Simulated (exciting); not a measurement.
# A series of single points on Ba

System: Ba (1 atom in the cell).
Method: Kohn-Sham DFT of a periodic cell, PBEsol, all-electron LAPW+lo, shipped species files, no spin polarisation (exciting sodium).

The 7 runs differ only in the geometry, by an even scaling of the cell at fixed fractional positions. The structure derives from a Materials Project entry.

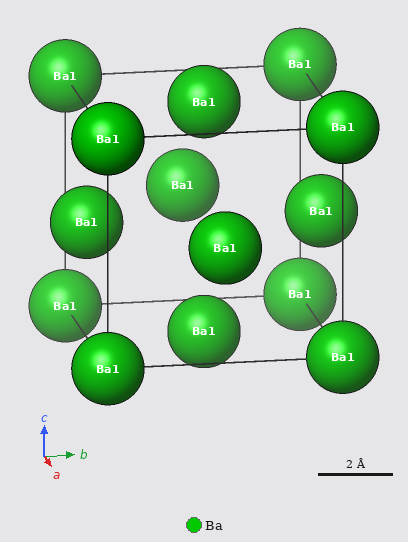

Figure 1. The structure of run 4 (spheres-only view of the cell 4 times as large as that of the calculation, set on its symmetry axes, seen slightly off an axis; atoms are numbered from 1 in the order of the input).

### Input of run 4
```
<input>
  <title>Ba</title>
  <structure speciespath="./" tshift="false">
    <crystal scale="1">
      <basevect>0.000000000000 6.108851507955 6.108851507955</basevect>
      <basevect>6.108851507955 0.000000000000 6.108851507955</basevect>
      <basevect>6.108851507955 6.108851507955 0.000000000000</basevect>
    </crystal>
    <species speciesfile="Ba.xml" rmt="2.3">
      <atom coord="0.000000000000 0.000000000000 0.000000000000"/>
    </species>
  </structure>
  <groundstate do="fromscratch" ngridk="7 7 7" rgkmax="9" gmaxvr="14" lmaxapw="10" lmaxmat="10" lmaxvr="8" xctype="GGA_PBE_SOL" stype="Fermi Dirac" swidth="0.00183747" nempty="8" ValenceRelativity="iora*" epsengy="1e-05" epspot="1e-05" maxscl="60" tforce="true" outputlevel="normal"/>
</input>
```

Command:
```bash
OMP_NUM_THREADS=1 exciting_smp
```

Lattice vectors (Å) and fractional positions of run 4:
```
   0.000000    3.232665    3.232665
   3.232665    0.000000    3.232665
   3.232665    3.232665    0.000000
Ba  0.000000  0.000000  0.000000
```

Run 3 has the same physical settings and fractional positions; its lattice vectors (Å) are:
```
   0.000000    3.210969    3.210969
   3.210969    0.000000    3.210969
   3.210969    3.210969    0.000000
```

### Results, with one run withheld

| run | volume per atom (Å³) | free energy per atom, from the lowest run given (meV) |
| --- | --- | --- |
| 1 | 63.510 | 0.00 |
| 2 | 64.861 | 5.81 |
| 3 | 66.212 | ? |
| 4 | 67.563 | 19.62 |
| 5 | 68.915 | 27.95 |
| 6 | 70.266 | 37.31 |
| 7 | 71.617 | 48.42 |

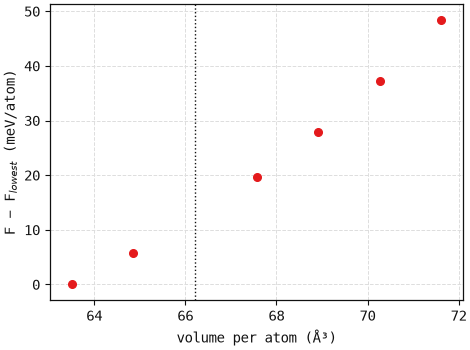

Figure 2. Free energy per atom of the runs given; the dotted line marks run 3.

What should run 3 give?

A cubic polynomial in V^(−2/3) (the Birch–Murnaghan form), fitted to the 6 runs given, misses them by at most 0.13 meV per atom. With x = V^(−2/3) − 0.06021 Å⁻², it reads F = 20.275 − 9797.7 x + 1.0442e+06 x² − 1.0335e+08 x³ (meV per atom). At run 3 it gives 12.31 meV per atom, and the run itself gives 10.84. The fit has no minimum inside this range.

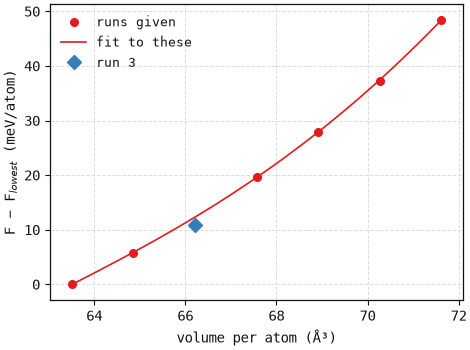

Figure 3. The fit and the withheld run.

### Some lines of the output (run 3)
```
[...]
 Fermi energy                               :         0.17014773
 DOS at Fermi energy (states/Ha/cell)       :        38.82602694
 Absolute change in total energy   (target) :  0.444915E-03  ( 0.100000E-04)
 Total energy                               :     -8136.17057067
 DOS at Fermi energy (states/Ha/cell)       :        38.82603824
 Absolute change in total energy   (target) :  0.263125E-04  ( 0.100000E-04)
 Total energy                               :     -8136.17057334
 DOS at Fermi energy (states/Ha/cell)       :        38.82602586
 Absolute change in total energy   (target) :  0.266985E-05  ( 0.100000E-04)
 Total energy                               :     -8136.17057320
 DOS at Fermi energy (states/Ha/cell)       :        38.82602550
 Absolute change in total energy   (target) :  0.138005E-06  ( 0.100000E-04)
 Total energy                               :     -8136.17057316
 DOS at Fermi energy (states/Ha/cell)       :        38.82602528
```

Wall time of the runs: PBEsol equation of state (6 runs), 39 to 46 s each; PBEsol single point, 50 s. They ran on one thread of Intel Xeon Platinum 8559C (Emerald Rapids). This isn't a like-for-like benchmark. The hosts were shared with other jobs.
